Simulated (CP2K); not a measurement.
# SrO (Fm-3m) in CP2K: equation of state

Aim: energy against volume of SrO in PBEsol, for its equilibrium volume and stiffness.

Everything below comes from runs of CP2K 2026.2. Logs are shortened: lines on timing, memory, paths and dates and some standing lists are left out, and cuts for length are marked.

**1. Starting point**

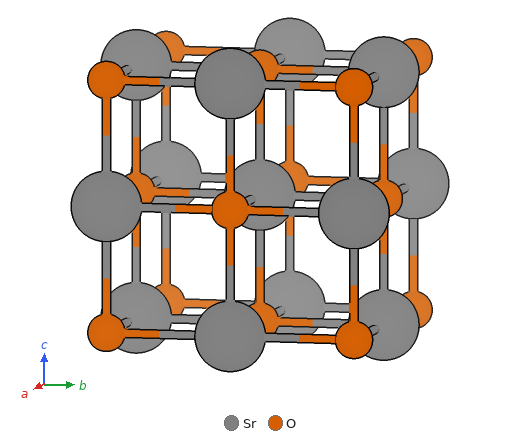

The structure, seen slightly off an axis (strontium grey, oxygen orange).

**2. Single point, PBEsol, 16.90 Å³/atom**

sro_eos.inp

```
&GLOBAL
  PROJECT sro_eos
  RUN_TYPE ENERGY_FORCE
  PRINT_LEVEL LOW
&END GLOBAL
&FORCE_EVAL
  METHOD QS
  STRESS_TENSOR ANALYTICAL
  &DFT
    BASIS_SET_FILE_NAME BASIS_MOLOPT_UZH
    POTENTIAL_FILE_NAME POTENTIAL_UZH
    &MGRID
      CUTOFF 600
      REL_CUTOFF 60
      NGRIDS 4
    &END MGRID
    &QS
      METHOD GPW
      EPS_DEFAULT 1.0E-10
    &END QS
    &KPOINTS
      SCHEME MONKHORST-PACK 9 9 9
      GAMMA_CENTERED T
      SYMMETRY T
      SYMMETRY_BACKEND SPGLIB
    &END KPOINTS
    &SCF
      SCF_GUESS ATOMIC
      EPS_SCF 1.0E-6
      MAX_SCF 100
      ADDED_MOS 10
      CHOLESKY OFF
      EPS_EIGVAL 1.0E-7
      &DIAGONALIZATION ON
        ALGORITHM STANDARD
      &END DIAGONALIZATION
      &MIXING ON
        METHOD BROYDEN_MIXING
        ALPHA 0.4
        BETA 1.5
        NBUFFER 8
      &END MIXING
      &SMEAR ON
        METHOD FERMI_DIRAC
        ELECTRONIC_TEMPERATURE 580.23
      &END SMEAR
    &END SCF
    &XC
      &XC_FUNCTIONAL
        &GGA_X_PBE_SOL
        &END GGA_X_PBE_SOL
        &GGA_C_PBE_SOL
        &END GGA_C_PBE_SOL
      &END XC_FUNCTIONAL
    &END XC
    &PRINT
      &KPOINTS ON
      &END KPOINTS
      &MULLIKEN ON
      &END MULLIKEN
      &MO ON
        ENERGIES T
        OCCUPATION_NUMBERS T
        &EACH
          QS_SCF 0
        &END EACH
        ADD_LAST NUMERIC
      &END MO
    &END PRINT
  &END DFT
  &SUBSYS
    &CELL
      ABC 3.6292962651 3.6292962652 3.6292962651
      ALPHA_BETA_GAMMA 59.9999999997 59.9999999991 59.9999999998
      PERIODIC XYZ
    &END CELL
    &COORD
      SCALED
      Sr  0.5000000000 0.5000000000 0.5000000000
      O   0.0000000000 0.0000000000 0.0000000000
    &END COORD
    &KIND Sr
      BASIS_SET TZVP-MOLOPT-PBE-GTH-q10
      POTENTIAL GTH-PBE-q10
    &END KIND
    &KIND O
      BASIS_SET TZVP-MOLOPT-PBE-GTH-q6
      POTENTIAL GTH-PBE-q6
    &END KIND
    &PRINT
      &ATOMIC_COORDINATES ON
      &END ATOMIC_COORDINATES
      &CELL ON
      &END CELL
    &END PRINT
  &END SUBSYS
  &PRINT
    &FORCES ON
    &END FORCES
    &STRESS_TENSOR ON
    &END STRESS_TENSOR
  &END PRINT
&END FORCE_EVAL
```

Potentials or basis: POTENTIAL_UZH Sr GTH-PBE-q10, O GTH-PBE-q6; TZVP-MOLOPT-PBE-GTH basis.

Command:

```
$ OMP_NUM_THREADS=1 cp2k.psmp -i sro_eos.inp -o sro_eos.out
```

sro_eos.out:

```text

 CP2K| version string:                                       CP2K version 2026.2
 CP2K| Input file name                                               sro_eos.inp

 GLOBAL| Force Environment number                                              1
 GLOBAL| Basis set file name                                    BASIS_MOLOPT_UZH
 GLOBAL| Potential file name                                       POTENTIAL_UZH
 GLOBAL| MM Potential file name                                     MM_POTENTIAL
 GLOBAL| Coordinate file name                                      __STD_INPUT__
 GLOBAL| Method name                                                        CP2K
 GLOBAL| Project name                                                    sro_eos
 GLOBAL| Run type                                                   ENERGY_FORCE
 GLOBAL| FFT library                                                       FFTW3
 GLOBAL| Diagonalization library                                       ScaLAPACK
 GLOBAL| Cholesky decomposition library                                ScaLAPACK
 GLOBAL| DGEMM library                                                      BLAS
 GLOBAL| Direct generalized diagonalization requested                          F
 GLOBAL| Matrix multiplication library                                 ScaLAPACK
 GLOBAL| Global print level                                                  LOW
 GLOBAL| Total number of message passing processes                             1
 GLOBAL| Number of threads for this process                                    1
 GLOBAL| CPU model name                                 Intel(R) Xeon(R) 6975P-C

 CELL| Volume [angstrom^3]:                                            33.802768
 CELL| Vector a [angstrom]:       3.629     0.000     0.000   |a| =     3.629296
 CELL| Vector b [angstrom]:       1.815     3.143     0.000   |b| =     3.629296
 CELL| Vector c [angstrom]:       1.815     1.048     2.963   |c| =     3.629296
 CELL| Angle (b,c), alpha [degree]:                                    60.000000
 CELL| Angle (a,c), beta  [degree]:                                    60.000000
 CELL| Angle (a,b), gamma [degree]:                                    60.000000
 CELL| Numerically orthorhombic:                                              NO
 CELL| Periodicity                                                           XYZ

 CELL_REF| Volume [angstrom^3]:                                        33.802768
 CELL_REF| Vector a [angstrom     3.629     0.000     0.000   |a| =     3.629296
 CELL_REF| Vector b [angstrom     1.815     3.143     0.000   |b| =     3.629296
 CELL_REF| Vector c [angstrom     1.815     1.048     2.963   |c| =     3.629296
 CELL_REF| Angle (b,c), alpha [degree]:                                60.000000
 CELL_REF| Angle (a,c), beta  [degree]:                                60.000000
 CELL_REF| Angle (a,b), gamma [degree]:                                60.000000
 CELL_REF| Numerically orthorhombic:                                          NO
 CELL_REF| Periodicity                                                       XYZ
[... 10 lines left out ...]

  Total number of            - Atomic kinds:                                   2
                             - Atoms:                                          2
                             - Shell sets:                                     2
                             - Shells:                                        14
                             - Primitive Cartesian functions:                 11
                             - Cartesian basis functions:                     34
                             - Spherical basis functions:                     32

  Maximum angular momentum of- Orbital basis functions:                        2
                             - Local part of the GTH pseudopotential:          2
                             - Non-local part of the GTH pseudopotential:      3

 MODULE QUICKSTEP: ATOMIC COORDINATES IN ANGSTROM

   Atom Kind Element         X             Y             Z       Z(eff)     Mass
      1    1 Sr   38      3.629296      2.095375      1.481654  10.0000  87.6200
      2    2 O     8      0.000000      0.000000      0.000000   6.0000  15.9994

 SCF PARAMETERS         Density guess:                                    ATOMIC
                        --------------------------------------------------------
                        max_scf:                                             100
[... 7 lines left out ...]
                        --------------------------------------------------------
                        level_shift [a.u.]:                             0.000000
                        added MOs                                        10    0
                        --------------------------------------------------------
                        Mixing method:                            BROYDEN_MIXING
[... 11 lines left out ...]
 *******************************************************************************
 BRILLOUIN| K-point scheme                                        Monkhorst-Pack
 BRILLOUIN| K-Point grid                                             9    9    9
 BRILLOUIN| Gamma-centered k-point mesh                                     ON
 BRILLOUIN| K-point symmetry accuracy                               0.100000E-05
 BRILLOUIN| K-Point point group symmetrization                                ON
 BRILLOUIN| Symmetry backend                                             SPGLIB
 BRILLOUIN| Symmetry reduction method                                    SPGLIB
 BRILLOUIN| Wavefunction type                                            COMPLEX
 BRILLOUIN| List of Kpoints [2 Pi/Bohr]                                       35
 BRILLOUIN| Number           Weight            X              Y              Z
 BRILLOUIN|     1           0.01097       -0.44444       -0.44444       -0.44444
 BRILLOUIN|     2           0.03292       -0.44444       -0.44444       -0.33333
 BRILLOUIN|     3           0.03292       -0.44444       -0.44444       -0.22222
 BRILLOUIN|     4           0.03292       -0.44444       -0.44444       -0.11111
 BRILLOUIN|     5           0.00823       -0.44444       -0.44444        0.00000
 BRILLOUIN|     6           0.01646       -0.44444       -0.44444        0.11111
[... 27 lines left out ...]
 BRILLOUIN|    34           0.00823       -0.11111       -0.11111        0.00000
 BRILLOUIN|    35           0.00137        0.00000        0.00000        0.00000
 *******************************************************************************

 Extrapolation method: initial_guess

 Number of electrons:                                                         16
 Number of occupied orbitals:                                                  8
 Number of molecular orbitals:                                                18

 Number of orbital functions:                                                 32
 Number of independent orbital functions:                                     32

 SCF WAVEFUNCTION OPTIMIZATION

  Step     Update method      Time    Convergence         Total energy    Change
  ------------------------------------------------------------------------------
     1 NoMix/Diag. 0.40E+00    1.9     1.05143015       -46.9972451017 -4.70E+01
     2 Broy./Diag. 0.40E+00    2.1     0.10343147       -45.2607385227  1.74E+00
     3 Broy./Diag. 0.40E+00    2.1     0.07125626       -46.5086607899 -1.25E+00
     4 Broy./Diag. 0.40E+00    2.1     0.02559176       -46.7079582067 -1.99E-01
     5 Broy./Diag. 0.40E+00    2.1     0.02059412       -46.5695451827  1.38E-01
     6 Broy./Diag. 0.40E+00    2.1     0.01507861       -46.7495438902 -1.80E-01
     7 Broy./Diag. 0.40E+00    2.1     0.00178030       -46.6945534643  5.50E-02
     8 Broy./Diag. 0.40E+00    2.1     0.00130535       -46.7138297557 -1.93E-02
     9 Broy./Diag. 0.40E+00    2.1     0.00018289       -46.7107564189  3.07E-03
    10 Broy./Diag. 0.40E+00    2.1     0.00029843       -46.7112142590 -4.58E-04
    11 Broy./Diag. 0.40E+00    2.1     0.00002254       -46.7107481417  4.66E-04
    12 Broy./Diag. 0.40E+00    2.1     0.00001823       -46.7107443448  3.80E-06
    13 Broy./Diag. 0.40E+00    2.1     0.00000159       -46.7107647106 -2.04E-05
    14 Broy./Diag. 0.40E+00    2.1     0.00000090       -46.7107702181 -5.51E-06

  *** SCF run converged in    14 steps ***

  Electronic density on regular grids:        -15.9999999989        0.0000000011
  Core density on regular grids:               15.9999999989       -0.0000000011
  Total charge density on r-space grids:       -0.0000000000
  Total charge density g-space grids:          -0.0000000000

  Overlap energy of the core charge distribution:               0.00000000000000
  Self energy of the core charge distribution:               -100.60035046061435
  Core Hamiltonian energy:                                     24.82443411474967
  Hartree energy:                                              36.91146570790972
  Exchange-correlation energy:                                 -7.84631958016658
  Electronic entropic energy:                                  -0.00000000000054
  Fermi energy:                                                 0.26327156895635

  Total energy:                                               -46.71077021812209
  Total energy (extrapolated to T->0):                        -46.71077021812182

 MO| EIGENVALUES AND OCCUPATION NUMBERS FOR K POINT 1
 MO|
 MO|  Index      Eigenvalue [a.u.]        Eigenvalue [eV]             Occupation
 MO|      1              -0.951767             -25.898893               2.000000
 MO|      2              -0.384833             -10.471852               2.000000
 MO|      3              -0.286955              -7.808453               2.000000
 MO|      4              -0.286955              -7.808453               2.000000
 MO|      5              -0.242759              -6.605821               2.000000
 MO|      6               0.141861               3.860238               2.000000
[... 10 lines left out ...]
 MO|     17               0.946160              25.746319               0.000000
 MO|     18               1.150000              31.293085               0.000000
 MO| Sum:                                                              16.000000
 MO| E(Fermi):            0.263272 a.u.          7.163984 eV
 MO| Band gap:            0.280068 a.u.          7.621046 eV
[... 293 lines left out ...]
 MO| EIGENVALUES AND OCCUPATION NUMBERS FOR K POINT 14
 MO|
 MO|  Index      Eigenvalue [a.u.]        Eigenvalue [eV]             Occupation
 MO|      1              -0.950010             -25.851088               2.000000
 MO|      2              -0.353447              -9.617781               2.000000
 MO|      3              -0.315634              -8.588831               2.000000
 MO|      4              -0.301223              -8.196704               2.000000
 MO|      5              -0.269913              -7.344717               2.000000
 MO|      6               0.187472               5.101384               2.000000
[... 10 lines left out ...]
 MO|     17               0.883272              24.035052               0.000000
 MO|     18               1.222211              33.258040               0.000000
 MO| Sum:                                                              16.000000
 MO| E(Fermi):            0.263272 a.u.          7.163984 eV

 [... the levels of further k-points ...]

 !-----------------------------------------------------------------------------!
                     Mulliken Population Analysis

 #  Atom  Element  Kind  Atomic population                           Net charge
       1     Sr       1          8.629892                              1.370108
       2     O        2          7.370108                             -1.370108
 # Total charge                             16.000000                  0.000000

 !-----------------------------------------------------------------------------!

 ENERGY| Total FORCE_EVAL ( QS ) energy [hartree]            -46.710771093945901

 FORCES| Atomic forces [hartree/bohr]
 FORCES|   Atom     x               y               z               |f|
 FORCES|      1 -8.38972015E-15  2.21166421E-15  3.39647810E-14   3.50554591E-14
 FORCES|      2  9.56414385E-15 -1.68352002E-15 -1.44115395E-15   9.81753594E-15
 FORCES| Sum     1.17442370E-15  5.28144186E-16  3.25236270E-14
 FORCES| Total atomic force                                       3.25491094E-14

 STRESS| Analytical stress tensor [bar]
 STRESS|                        x                   y                   z
 STRESS|      x        1.21286044036E+04   5.89944832119E+00   4.15840870957E+00
 STRESS|      y        5.89944832119E+00   1.21218563638E+04   2.47384109708E+00
 STRESS|      z        4.15840870957E+00   2.47384109708E+00   1.21199785959E+04
 STRESS| 1/3 Trace                                             1.21234797878E+04
 STRESS| Determinant                                           1.78189309734E+12

 STRESS| Eigenvectors and eigenvalues of the analytical stress tensor [bar]
 STRESS|                        1                   2                   3
 STRESS| Eigenvalues   1.21182614888E+04   1.21184488764E+04   1.21337289980E+04
 STRESS|      x          -0.135091513795     -0.562941404758      0.815381663830
 STRESS|      y          -0.401627710916      0.783400087335      0.474320023811
 STRESS|      z           0.905784447164      0.263403261127      0.331923571478
```

Run time: 34 s. Hardware: 1 thread of Intel Xeon 6975P-C (Granite Rapids), shared host; peak memory 0.33 GiB.

What came out:

```yaml
Free_energy: -1271.0647 eV
Pressure: 1.2 GPa
Band_gap_on_the_k_mesh: 3.45 eV, indirect (least direct gap 3.53 eV)
Mulliken_charges: Sr +1.37; O -1.37 e
```

Caveat: Mulliken charges move with the basis; the potentials were made for another functional, which shifts forces and pressure; an odd mesh through Γ misses points on the zone boundary, where band edges often lie; the basis of atomic orbitals isn't converged, which shifts pressures, moduli and gaps.

**3. Single point, PBEsol, 16.56 Å³/atom (volume scaled by 0.98)**

Changes to sro_eos.inp since step 2:

```diff
@@ -11,2 +11,3 @@
     POTENTIAL_FILE_NAME POTENTIAL_UZH
+    WFN_RESTART_FILE_NAME previous-RESTART.kp
     &MGRID
@@ -27,3 +28,3 @@
     &SCF
-      SCF_GUESS ATOMIC
+      SCF_GUESS RESTART
       EPS_SCF 1.0E-6
@@ -72,4 +73,4 @@
     &CELL
-      ABC 3.6292962651 3.6292962652 3.6292962651
-      ALPHA_BETA_GAMMA 59.9999999997 59.9999999991 59.9999999998
+      ABC 3.6049378381 3.6049378382 3.6049378381
+      ALPHA_BETA_GAMMA 59.9999999994 59.9999999988 59.9999999996
       PERIODIC XYZ
```

Potentials or basis: POTENTIAL_UZH Sr GTH-PBE-q10, O GTH-PBE-q6; TZVP-MOLOPT-PBE-GTH basis.

Command:

```
$ OMP_NUM_THREADS=1 cp2k.psmp -i sro_eos.inp -o sro_eos.out
```

Wall time 26 s (1 thread of Intel Xeon 6975P-C (Granite Rapids), shared host); peak memory 0.33 GiB.

Results (log left out):

```
Free energy            : -1271.0554 eV
Pressure               : 3.3 GPa
Band gap on the k mesh : 3.42 eV, indirect (least direct gap 3.49 eV)
Mulliken charges       : Sr +1.38; O -1.38 e
```

Caveat: Mulliken charges move with the basis; the potentials were made for another functional, which shifts forces and pressure; an odd mesh through Γ misses points on the zone boundary, where band edges often lie; the basis of atomic orbitals isn't converged, which shifts pressures, moduli and gaps.

**4. Single point, PBEsol, 17.24 Å³/atom (volume scaled by 1.02)**

Changes to sro_eos.inp since step 3:

```diff
@@ -73,4 +73,4 @@
     &CELL
-      ABC 3.6049378381 3.6049378382 3.6049378381
-      ALPHA_BETA_GAMMA 59.9999999994 59.9999999988 59.9999999996
+      ABC 3.6533320402 3.6533320402 3.6533320402
+      ALPHA_BETA_GAMMA 60.0000000003 59.9999999998 60.0000000002
       PERIODIC XYZ
```

Command:

```
$ OMP_NUM_THREADS=1 cp2k.psmp -i sro_eos.inp -o sro_eos.out
```

Wall time 39 s (1 thread of Intel Xeon 6975P-C (Granite Rapids), shared host); peak memory 0.33 GiB.

The run converged, but a check on its numbers failed (symmetry, net force, bounds or a known fault of this set-up), so they aren't taken as properties of the crystal.

Caveat: Mulliken charges move with the basis; the potentials were made for another functional, which shifts forces and pressure; an odd mesh through Γ misses points on the zone boundary, where band edges often lie; the basis of atomic orbitals isn't converged, which shifts pressures, moduli and gaps.

**5. Single point, PBEsol, 16.23 Å³/atom (volume scaled by 0.96)**

Changes to sro_eos.inp since step 4:

```diff
@@ -73,4 +73,4 @@
     &CELL
-      ABC 3.6533320402 3.6533320402 3.6533320402
-      ALPHA_BETA_GAMMA 60.0000000003 59.9999999998 60.0000000002
+      ABC 3.5802457081 3.5802457082 3.5802457081
+      ALPHA_BETA_GAMMA 59.9999999990 59.9999999991 60.0000000001
       PERIODIC XYZ
```

Command:

```
$ OMP_NUM_THREADS=1 cp2k.psmp -i sro_eos.inp -o sro_eos.out
```

Wall time 59 s (1 thread of Intel Xeon 6975P-C (Granite Rapids), shared host); peak memory 0.33 GiB.

Results (log left out):

- Free energy: -1271.0369 eV
- Pressure: 5.5 GPa
- Band gap on the k mesh: 3.40 eV, indirect (least direct gap 3.45 eV)
- Mulliken charges: Sr +1.39; O -1.39 e

Caveat: Mulliken charges move with the basis; the potentials were made for another functional, which shifts forces and pressure; an odd mesh through Γ misses points on the zone boundary, where band edges often lie; the basis of atomic orbitals isn't converged, which shifts pressures, moduli and gaps.

**6. Single point, PBEsol, 17.58 Å³/atom (volume scaled by 1.04)**

Changes to sro_eos.inp since step 5:

```diff
@@ -73,4 +73,4 @@
     &CELL
-      ABC 3.5802457081 3.5802457082 3.5802457081
-      ALPHA_BETA_GAMMA 59.9999999990 59.9999999991 60.0000000001
+      ABC 3.6770556402 3.6770556403 3.6770556402
+      ALPHA_BETA_GAMMA 59.9999999998 59.9999999985 59.9999999991
       PERIODIC XYZ
```

Potentials or basis: POTENTIAL_UZH Sr GTH-PBE-q10, O GTH-PBE-q6; TZVP-MOLOPT-PBE-GTH basis.

Command:

```
$ OMP_NUM_THREADS=1 cp2k.psmp -i sro_eos.inp -o sro_eos.out
```

It took 52 s on 1 thread of Intel Xeon 6975P-C (Granite Rapids), shared host; peak memory 0.36 GiB.

Results (log left out):

| Item | Value |
| --- | --- |
| Free energy | -1271.0591 eV |
| Pressure | -2.3 GPa |
| Band gap on the k mesh | 3.49 eV, indirect (least direct gap 3.55 eV) |
| Mulliken charges | Sr +1.35; O -1.35 e |

Caveat: Mulliken charges move with the basis; the potentials were made for another functional, which shifts forces and pressure; an odd mesh through Γ misses points on the zone boundary, where band edges often lie; the basis of atomic orbitals isn't converged, which shifts pressures, moduli and gaps.

(Part 1 of 2 ends here.)
